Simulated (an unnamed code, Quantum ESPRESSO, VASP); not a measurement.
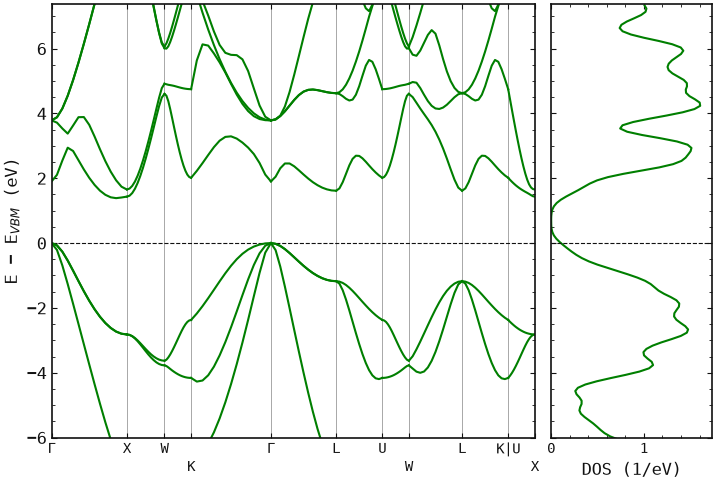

Band structure and density of states. Energies are counted from the top of the valence band. The DOS curve is built from the levels of the k mesh with Gaussians 0.55 eV wide, which also blur the band edges; ripples of that width can come from the mesh.

Q: Which of these calculations gave it?
A. InBi, space group P4/nmm, 4 atoms in the cell (a = 4.959 Å, c = 4.840 Å (tetragonal axes)); PBE
B. bcc Mo, space group Im-3m, 1 atom in the primitive cell (cubic a = 3.168 Å); PBEsol+SOC
C. NaFeO2, space group R-3m, 4 atoms in the primitive cell (a = 3.018 Å, c = 16.011 Å (hexagonal axes)); SCAN
D. zincblende GaP, space group F-43m, 2 atoms in the primitive cell (cubic a = 5.393 Å); LDA

A: D. The material is gapped. The gap along this path is 1.39 eV and indirect, from the valence-band top at Γ to the conduction-band bottom between Γ and X; the smallest direct gap is 1.90 eV, at Γ. At X the lowest conduction band lies only 0.05 eV higher. Three bands meet at the valence-band top at Γ: it is triply degenerate (spin aside). The top valence band spans 3.6 eV and the lowest conduction band 3.2 eV. A face-centred cubic lattice: the path Γ–X–W–K–Γ–L–U–W–L–K|U–X runs through the special points of its Brillouin zone.

Method: LDA, VASP PAW LDA potentials, release 64 (Ga_d, P), no spin polarisation, no spin-orbit coupling, 10×10×10 k mesh, 520 eV cutoff, Gaussian smearing of 0.02 eV (VASP).

Measured GaP has its conduction bottom near X; the order of its valleys hangs on the functional and the volume. LDA, GGA and most meta-GGA functionals understate gaps.

Wall-clock times: PBE band structure in the unnamed code (4 atoms), 38 s on 2 threads. Each time covers all that its run computed. The hosts were shared, so the times are rough. One program was a development build of the unnamed code.
